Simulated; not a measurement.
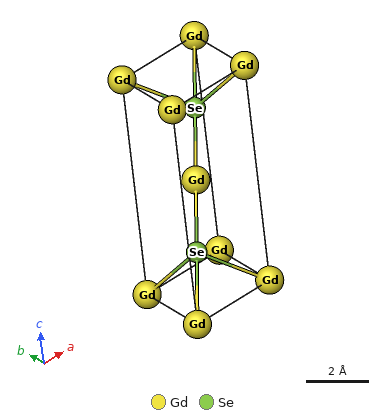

The crystal in a ball-and-stick representation, seen slightly off an axis. The cell (the run's own, in a reduced setting) is drawn as a box.

```cif
data_structure
_symmetry_space_group_name_H-M 'P 1'
_symmetry_Int_Tables_number 1
_cell_length_a 4.0582
_cell_length_b 4.0582
_cell_length_c 7.0291
_cell_angle_alpha 73.221
_cell_angle_beta 73.221
_cell_angle_gamma 60.000
_cell_volume 94.52
loop_
_atom_site_label
_atom_site_type_symbol
_atom_site_fract_x
_atom_site_fract_y
_atom_site_fract_z
_atom_site_occupancy
Gd1 Gd 0.00000 0.00000 0.00000 1
Gd2 Gd 0.50000 0.50000 0.50000 1
Se1 Se 0.25000 0.25000 0.25000 1
Se2 Se 0.75000 0.75000 0.75000 1
```

Run with an electronic-structure code, DFT, PAW plane waves, PBE+U and these settings: 420 eV cutoff, k-points about 0.32 Å⁻¹ apart, Gaussian smearing of 0.1 eV, U_eff = 2.78 eV on Gd f, collinear spins.

What moments result, and how are they ordered?

Answer. In the lowest state found: antiferromagnetic (within this cell). Site moments: 1 Gd +7.0 μB and 1 Gd −7.0 μB. The net spin moment of the whole cell is 0.0 μB.

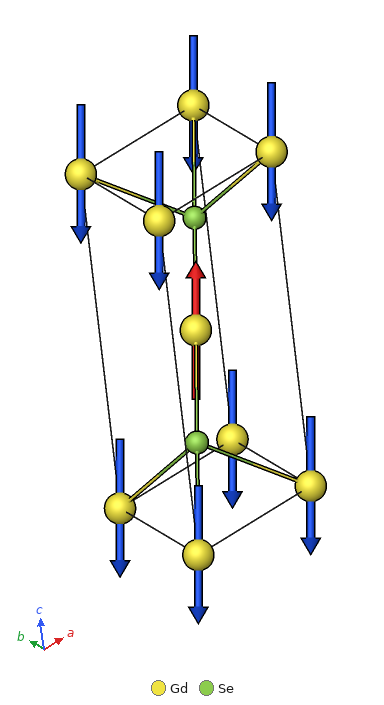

Arrows are the site magnetic moments above 0.25 μB (those induced on non-metal atoms are left out); longer means larger, and red and blue are up and down (without spin-orbit coupling the axis itself is arbitrary).

Provenance: a structure as deposited in the Crystallography Open Database, scaled to 98.4 % of the listed volume; not relaxed. It went into a calculation with the program.

At this level of theory the cell isn't at rest (compressed, at 4 GPa), so its distances can differ from those at equilibrium, the more so the softer the solid, and its magnetic state may change on relaxation.

The run behind this (4 atoms in its input) took 75 s on one thread (processor not recorded). The program was a development build.
